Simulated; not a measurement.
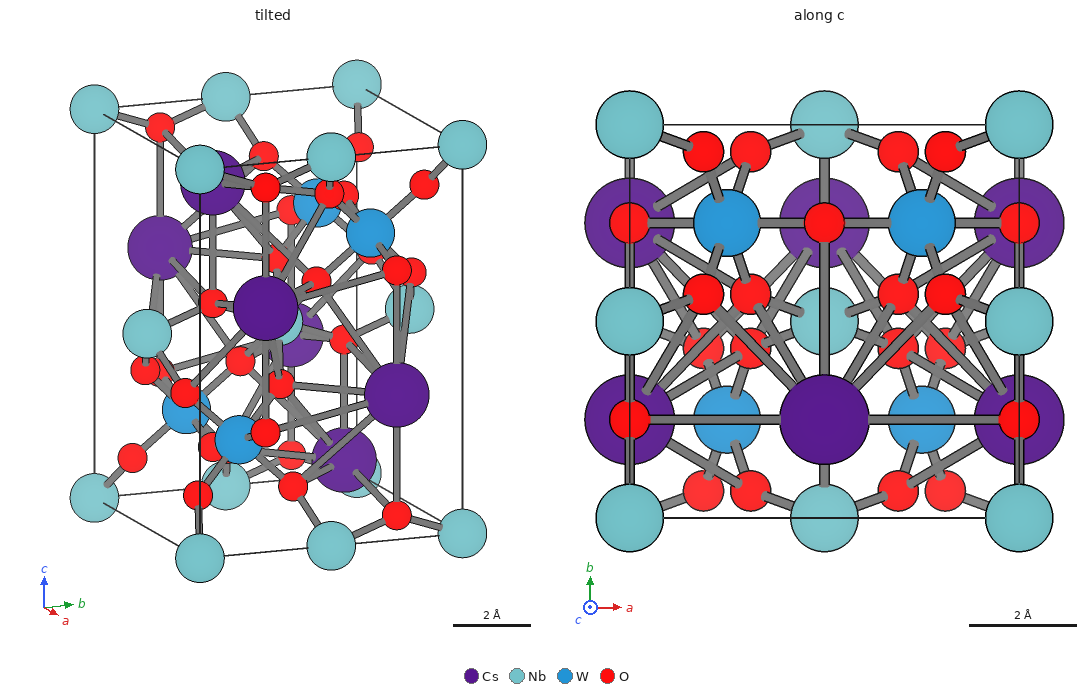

Structure drawing (ball-and-stick), viewed slightly off an axis and along the c axis. Thin lines show the conventional unit cell, with boundary atoms drawn in all their periodic places.

CsNbWO6, space group Imma (No. 74), a = 7.311 Å, b = 7.384 Å, c = 10.416 Å, α = 90.00°, β = 90.00°, γ = 90.00°. It goes back to a structure listed in the Materials Project. Earlier steps of the study may have refined or changed the cell and positions. It was the input of a calculation with the program.

This one geometry was computed with an electronic-structure code (DFT, plane waves, PAW) at five levels of theory: PBE0, PBE with spin-orbit coupling, HSE06, r2SCAN and PBE. It was relaxed beforehand with r2SCAN.

Question: Which level gives the highest pressure at this volume, and what does that say about its equilibrium volume?

Answer: Highest: PBE with spin-orbit coupling (3.9 GPa) and PBE (4.0 GPa), which points to the largest equilibrium volume. Lowest, with the smallest volume: PBE0 (-2.0 GPa) and HSE06 (-1.9 GPa). Levels within 0.5 GPa of each other can't be told apart.

Question: How does the band gap change with the level of theory?

Answer: PBE with spin-orbit coupling: a gap of 2.72 eV, indirect; PBE: a gap of 2.84 eV, indirect; r2SCAN: a gap of 3.14 eV, indirect; HSE06: a gap of 4.08 eV, indirect; PBE0: a gap of 4.83 eV, indirect.

Question: Collect the results in a table.

Answer:
| level | cutoff (eV) | k-mesh of the run's cell | gap (eV) | pressure (GPa) |
| --- | --- | --- | --- | --- |
| PBE0 | 420 | 4×4×4 | 4.83 | -2.0 |
| PBE with spin-orbit coupling | 420 | 6×6×6 | 2.72 | 3.9 |
| HSE06 | 420 | 4×4×4 | 4.08 | -1.9 |
| r2SCAN | 500 | 6×6×6 | 3.14 | 0.0 |
| PBE | 420 | 6×6×6 | 2.84 | 4.0 |

Gaps are taken on the k-mesh or band path of each run.

Timing: 5 timed runs behind this (inputs of 18 atoms) took 32 s to 4.9 min of wall time each (median 46 s), on one NVIDIA H100 GPU, with 4 threads of AMD EPYC 7R13 (Zen 3). Of these: r2SCAN single point, 43 s; PBE band structure, 46 s; PBE0 single point, 3.3 min; HSE06 single point, 4.9 min. Each time covers all that its run computed. The hosts were shared, so the times are rough. The program was a development build.
